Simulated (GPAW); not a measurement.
System AlP (space group F-43m, No. 216); source of the atomic positions: an entry of the Crystallography Open Database, as set up for an electronic-structure calculation.

```cif
data_structure
_symmetry_space_group_name_H-M 'P 1'
_symmetry_Int_Tables_number 1
_cell_length_a 5.4510
_cell_length_b 5.4510
_cell_length_c 5.4510
_cell_angle_alpha 90.000
_cell_angle_beta 90.000
_cell_angle_gamma 90.000
_cell_volume 161.97
loop_
_atom_site_label
_atom_site_type_symbol
_atom_site_fract_x
_atom_site_fract_y
_atom_site_fract_z
_atom_site_occupancy
P1 P 0.25000 0.25000 0.25000 1
Al1 Al 0.00000 0.00000 0.00000 1
P2 P 0.25000 0.75000 0.75000 1
Al2 Al 0.00000 0.50000 0.50000 1
P3 P 0.75000 0.25000 0.75000 1
Al3 Al 0.50000 0.00000 0.50000 1
P4 P 0.75000 0.75000 0.25000 1
Al4 Al 0.50000 0.50000 0.00000 1
```

Describe the stacking along [111], with columns A (0, 0), B (1/3, 2/3), C (2/3, 1/3) of the hexagonal mesh spanned by (a − b)/2 and (b − c)/2.

Al(A) – P(A) – Al(B) – P(B) – Al(C) – P(C) (six layers in 9.44 Å).

P layers alone: ABC, the cubic close-packed type.

Al: three tetrahedral sites (per hexagonal cell).

Polytype symbol 3C, the symbol of a tetrahedral polytype (number of double layers in the repeat and lattice).

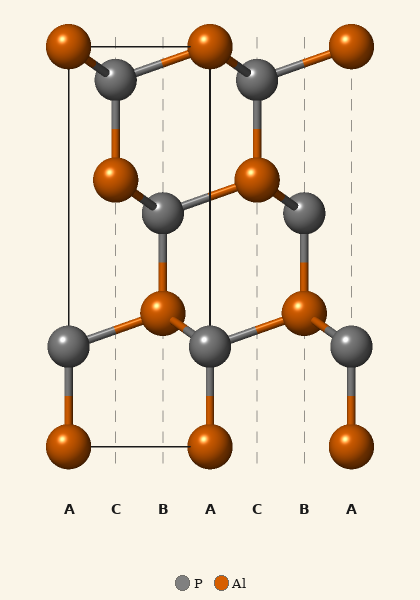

The picture looks along a close-packed row of the hexagonal mesh; [111] points upwards. The dashed lines mark the three columns A (0, 0), B (1/3, 2/3) and C (2/3, 1/3). The box is the hexagonal cell of the face-centred cubic lattice. The sequence starts with the first layer at or above the cell's origin.

A run of the PBE single point behind this (2 atoms in its input) took 9.5 s of wall time on one thread of Intel Xeon Platinum 8559C (Emerald Rapids). The host was shared with other jobs.
